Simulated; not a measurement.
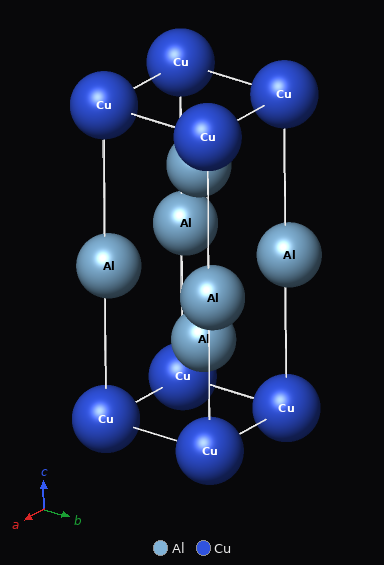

We look at a spheres-only model of the crystal from a general direction. Lines trace the edges of the unit cell.

Al3Cu, a = 2.80 Å, b = 2.81 Å, c = 7.56 Å, α = 90.10°, β = 89.43°, γ = 90.53°.

The numbers come from DFT PBE, scalar-relativistic, plane waves, PAW, using 420 eV cutoff, a 14×14×6 sampling of the Brillouin zone, Gaussian smearing of 0.1 eV, no spin polarisation.

Metal or not?

No gap: in this calculation bands cross the Fermi level.

What is the pressure at this volume?

The computed pressure is 2.7 GPa (compressed: it would expand). The stress isn't hydrostatic: its largest component is 4.4 GPa in size.

The structure was taken from a structure listed in the Materials Project. The cell was then strained or its atoms displaced on purpose. A calculation with the program used it as input.

At this level of theory the cell isn't at rest (forces up to 0.9 eV/Å), so its distances can differ from those at equilibrium, the more so the softer the solid.

Timing: the PBE single point behind this (4 atoms in its input) took 33 s of wall time on one thread (processor not recorded). The program was a development build.
